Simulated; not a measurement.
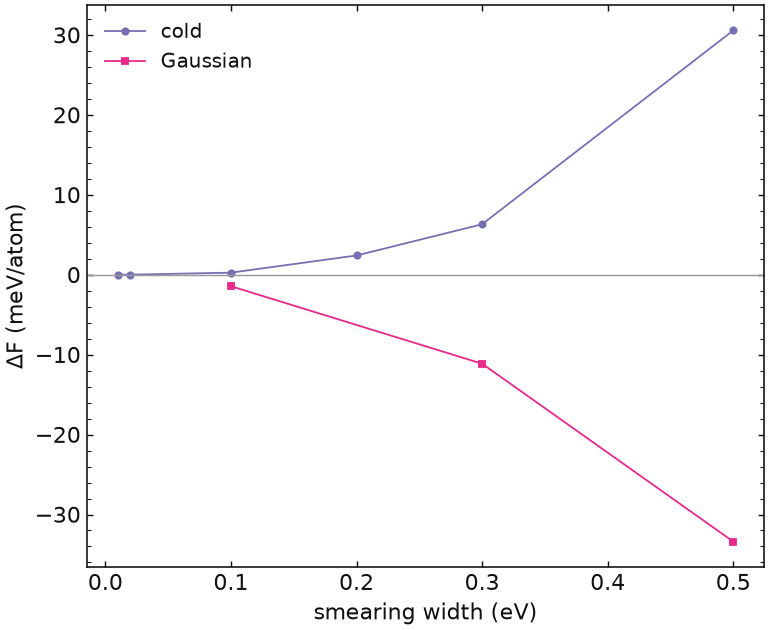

Free energy against smearing width for several smearing schemes.
System: Ni3Ge (Pm-3m, 4 atoms in the cell).
Method: DFT PBEsol, scalar-relativistic, plane waves, PAW; cutoff 420 eV, 12×12×12 k-mesh, no spin polarisation.
ΔF is counted from the tetrahedron result.

### How far does each scheme shift the free energy at its largest width?

Cold smearing: 31 meV/atom at 0.5 eV. Gaussian smearing: −33 meV/atom at 0.5 eV.

Cost: 10 timed runs behind this (PBEsol single point) took 8.1 to 13 s of wall time each (median 10 s), on one thread of Intel Xeon Platinum 8259CL (Skylake/Cascade Lake). Shared hosts; development build.
